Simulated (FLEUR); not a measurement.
## NbC: 5 runs along one coordinate

System: NbC (Fm-3m, 2 atoms in the cell).
Method: Kohn-Sham DFT of a periodic cell, LDA, all-electron, no spin polarisation (FLEUR MaX-R8.1 (later development tree)).

The 5 runs differ only in the geometry, by an even scaling of the cell at fixed fractional positions. The structure derives from an entry of the Crystallography Open Database.

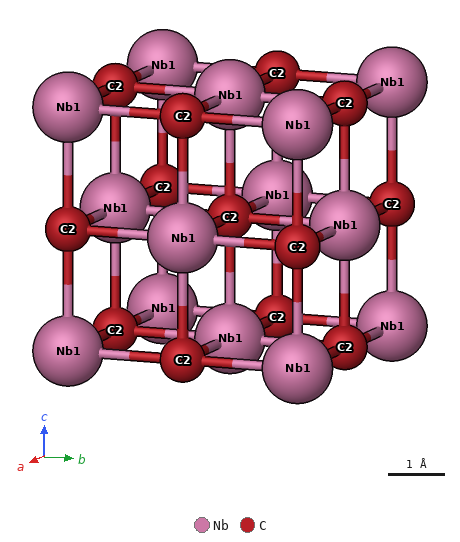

Figure 1. The structure of run 3 (ball-and-stick view of the cell 4 times as large as that of the calculation, set on its symmetry axes, seen slightly off an axis; atoms are numbered from 1 in the order of the input).

**Input of run 3**
```
<?xml version="1.0" encoding="UTF-8" standalone="no"?>
<fleurInput fleurInputVersion="0.39">
   <comment>
      NbC                                                                                                 
   </comment>
   <calculationSetup>
      <cutoffs Kmax="4.83" Gmax="15.0" GmaxXC="15.0" numbands="0"/>
      <scfLoop itmax="60" minDistance="0.00001" maxIterBroyd="15" imix="Anderson" alpha="0.05" precondParam="0.0" spinf="2.0" sdNocoIR="T"/>
      <coreElectrons ctail="T" frcor="F" kcrel="0" coretail_lmax="0"/>
      <xcFunctional name="vwn" relativisticCorrections="F"/>
      <magnetism jspins="1"/>
      <soc l_soc="F" theta="0.0" phi="0.0" spav="F"/>
      <expertModes spex="0" secvar="F"/>
      <geometryOptimization l_f="F" forcealpha="1.0" forcemix="BFGS" epsdisp="0.00001" epsforce="0.00001"/>
      <ldaU l_linMix="F" mixParam="0.05" spinf="1.0"/>
   </calculationSetup>
   <cell>
      <bzIntegration valenceElectrons="17.0" mode="hist" fermiSmearingEnergy="0.00183747">
         <kPointListSelection listName="default-1"/>
         <!-- k-points included here -->
         <xi:include xmlns:xi="http://www.w3.org/2001/XInclude" href="kpts.xml"> </xi:include>
      </bzIntegration>
      <!-- symmetry operations included here -->
      <xi:include xmlns:xi="http://www.w3.org/2001/XInclude" href="sym.xml"> </xi:include>
      <bulkLattice scale="1.0000000000">
         <bravaisMatrix>
            <row-1>    0.0000000000000000     4.2226875117249296     4.2226875117249296</row-1>
            <row-2>    4.2226875117249296     0.0000000000000000     4.2226875117249296</row-2>
            <row-3>    4.2226875117249296     4.2226875117249296     0.0000000000000000</row-3>
         </bravaisMatrix>
      </bulkLattice>
   </cell>
   <atomSpecies>
      <species name="Niobium (Nb)" element="Nb" atomicNumber="41">
         <mtSphere radius="2.3" gridPoints="783" logIncrement="0.016"/>
         <atomicCutoffs lmax="9" lnonsphr="9"/>
         <electronConfig flipSpins="F">
            <coreConfig>(1s1/2) (2s1/2) (2p1/2) (2p3/2) (3s1/2) (3p1/2) (3p3/2) (3d3/2) (3d5/2)</coreConfig>
            <valenceConfig>(4s1/2) (4p1/2) (4p3/2) (5s1/2) (4d3/2) (4d5/2)</valenceConfig>
            <stateOccupation state="(5s1/2)" spinUp="0.500000" spinDown="0.500000"/>
            <stateOccupation state="(4d3/2)" spinUp="0.800000" spinDown="0.800000"/>
            <stateOccupation state="(4d5/2)" spinUp="1.200000" spinDown="1.200000"/>
         </electronConfig>
         <energyParameters s="5" p="5" d="4" f="4"/>
         <lo type="SCLO" l="0" n="4" eDeriv="0"/>
         <lo type="SCLO" l="1" n="4" eDeriv="0"/>
         <lo type="SCLO" l="1" n="4" eDeriv="1"/>
         <lo type="SCLO" l="2" n="4" eDeriv="2"/>
         <lo type="SCLO" l="3" n="4" eDeriv="2"/>
      </species>
      <species name="Carbon (C)" element="C" atomicNumber="6">
         <mtSphere radius="1.49" gridPoints="509" logIncrement="0.02"/>
         <atomicCutoffs lmax="8" lnonsphr="8"/>
         <electronConfig flipSpins="F">
            <coreConfig>(1s1/2)</coreConfig>
            <valenceConfig>(2s1/2) (2p1/2) (2p3/2)</valenceConfig>
            <stateOccupation state="(2p1/2)" spinUp="0.333333" spinDown="0.333333"/>
            <stateOccupation state="(2p3/2)" spinUp="0.666667" spinDown="0.666667"/>
         </electronConfig>
         <energyParameters s="2" p="2" d="3" f="4"/>
         <lo type="SCLO" l="0" n="2" eDeriv="2"/>
         <lo type="SCLO" l="1" n="2" eDeriv="2"/>
         <lo type="SCLO" l="2" n="3" eDeriv="2"/>
      </species>
   </atomSpecies>
   <atomGroups>
      <atomGroup species="Niobium (Nb)">
         <relPos label="                   1">.0000000000 .0000000000 .0000000000</relPos>
         <force calculate="T" relaxXYZ="TTT"/>
      </atomGroup>
      <atomGroup species="Carbon (C)">
         <relPos label="                   2">1.000/2.000 1.000/2.000 1.000/2.000</relPos>
         <force calculate="T" relaxXYZ="TTT"/>
      </atomGroup>
   </atomGroups>
   <output dos="F" band="F" slice="F">
      <checks vchk="F" cdinf="F"/>
      <bandDOS minEnergy="-.5*Htr" maxEnergy="0.5*Htr" sigma="0.015" storeEVData="T"/>
      <vacuumDOS vacdos="F" integ="F" star="F" nstars="0" locx1="0.0" locy1="0.0" locx2="0.0" locy2="0.0" nstm="0" tworkf="0.0"/>
      <unfoldingBand unfoldBand="F" supercellX="1" supercellY="1" supercellZ="1"/>
      <plotting iplot="0" polar="F">
         <plot TwoD="T" vec1="  1.0  0.0  0.0" vec2="  0.0  1.0  0.0" vec3="  0.0  0.0  1.0" zero="  0.0  0.0  0.0" file="plot"/>
      </plotting>
      <chargeDensitySlicing numkpt="0" minEigenval="0.0" maxEigenval="0.0" nnne="0" pallst="F"/>
      <specialOutput eonly="F"/>
      <moessbauerParams electricFieldGradient="T" isomerShift="T" coreHyperfine="T" valenceHyperfine="T"/>
      <magneticCircularDichroism mcd="F" energyLo="-10.0" energyUp="0.0"/>
   </output>
  <!-- We include the file relax.xml here to enable relaxations (see documentation) -->
  <xi:include xmlns:xi="http://www.w3.org/2001/XInclude" href="relax.xml"> <xi:fallback/> </xi:include>
</fleurInput>
```

Command:
```bash
inpgen -f crystal.txt -profile fastHighL; fleur_MPI
```

Lattice vectors (Å) and fractional positions of run 3:
```
   0.000000    2.234550    2.234550
   2.234550    0.000000    2.234550
   2.234550    2.234550    0.000000
Nb  0.000000  0.000000  0.000000
C   0.500000  0.500000  0.500000
```

Run 4 has the same physical settings and fractional positions; its lattice vectors (Å) are:
```
   0.000000    2.263955    2.263955
   2.263955    0.000000    2.263955
   2.263955    2.263955    0.000000
```

**Results, with one run withheld**

| run | volume per atom (Å³) | free energy per atom, from the lowest run given (meV) |
| --- | --- | --- |
| 1 | 10.488 | 10.82 |
| 2 | 10.711 | 0.00 |
| 3 | 11.158 | 7.98 |
| 4 | 11.604 | ? |
| 5 | 11.827 | 79.78 |

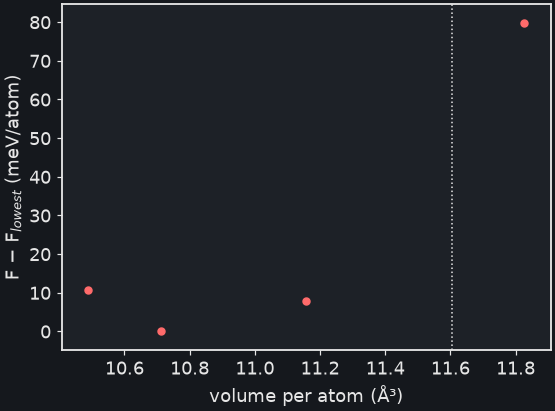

Figure 2. Free energy per atom of the runs given; the dotted line marks run 4.

Estimate the energy of run 4 from the others.

A quadratic polynomial in V^(−2/3) (the Birch–Murnaghan form), fitted to the 4 runs given, misses them by at most 0.05 meV per atom. With x = V^(−2/3) − 0.20185 Å⁻², it reads F = 1.8921 − 2866.6 x + 6.0733e+05 x² (meV per atom). At run 4 it gives 48.89 meV per atom, and the run itself gives 48.94. The fit has its minimum at 10.836 Å³ per atom, where V d²F/dV² gives 333 GPa: the bulk modulus at this level, since symmetry fixes the shape and the positions.

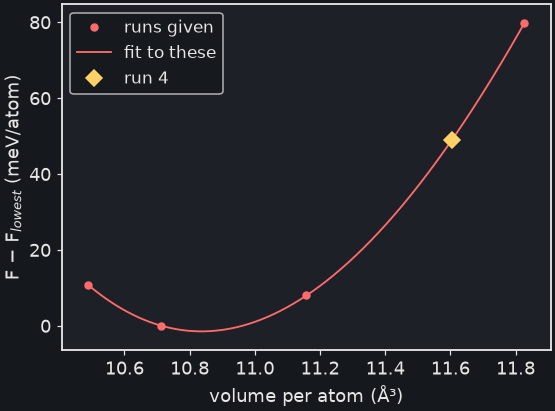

Figure 3. The fit and the withheld run.

**End of the output (run 4)**
```
[...]

 Iteration:    10   Distance:       0.31511120 me/bohr^3
Nuclear radius smaller than smallest radial mesh point for atom type 2 -- skipping its core isomer shift
Nuclear radius smaller than smallest radial mesh point for atom type 2 -- skipping its isomer shift

 Iteration:    11   Distance:       0.01021479 me/bohr^3
Nuclear radius smaller than smallest radial mesh point for atom type 2 -- skipping its core isomer shift
Nuclear radius smaller than smallest radial mesh point for atom type 2 -- skipping its isomer shift

 Iteration:    12   Distance:       0.00811980 me/bohr^3
Nuclear radius smaller than smallest radial mesh point for atom type 2 -- skipping its core isomer shift
Nuclear radius smaller than smallest radial mesh point for atom type 2 -- skipping its isomer shift

 Iteration:    13   Distance:       0.00164395 me/bohr^3
Nuclear radius smaller than smallest radial mesh point for atom type 2 -- skipping its core isomer shift
Nuclear radius smaller than smallest radial mesh point for atom type 2 -- skipping its isomer shift

 Iteration:    14   Distance:       0.00013863 me/bohr^3
Nuclear radius smaller than smallest radial mesh point for atom type 2 -- skipping its core isomer shift
Nuclear radius smaller than smallest radial mesh point for atom type 2 -- skipping its isomer shift

 Iteration:    15   Distance:       0.00002377 me/bohr^3
Nuclear radius smaller than smallest radial mesh point for atom type 2 -- skipping its core isomer shift
Nuclear radius smaller than smallest radial mesh point for atom type 2 -- skipping its isomer shift

 Iteration:    16   Distance:       0.00001913 me/bohr^3
Nuclear radius smaller than smallest radial mesh point for atom type 2 -- skipping its core isomer shift
Nuclear radius smaller than smallest radial mesh point for atom type 2 -- skipping its isomer shift

 Iteration:    17   Distance:       0.00000392 me/bohr^3

 ********************************************************************
 Run finished successfully
 Stop message:
   all done
 ********************************************************************
```

Cost: 5 timed runs behind this (LDA equation of state; inputs of 2 atoms) took 15 to 21 s of wall time each (median 16 s), on one thread of Intel Xeon 6975P-C (Granite Rapids). The hosts were shared with other jobs, which can slow a run.
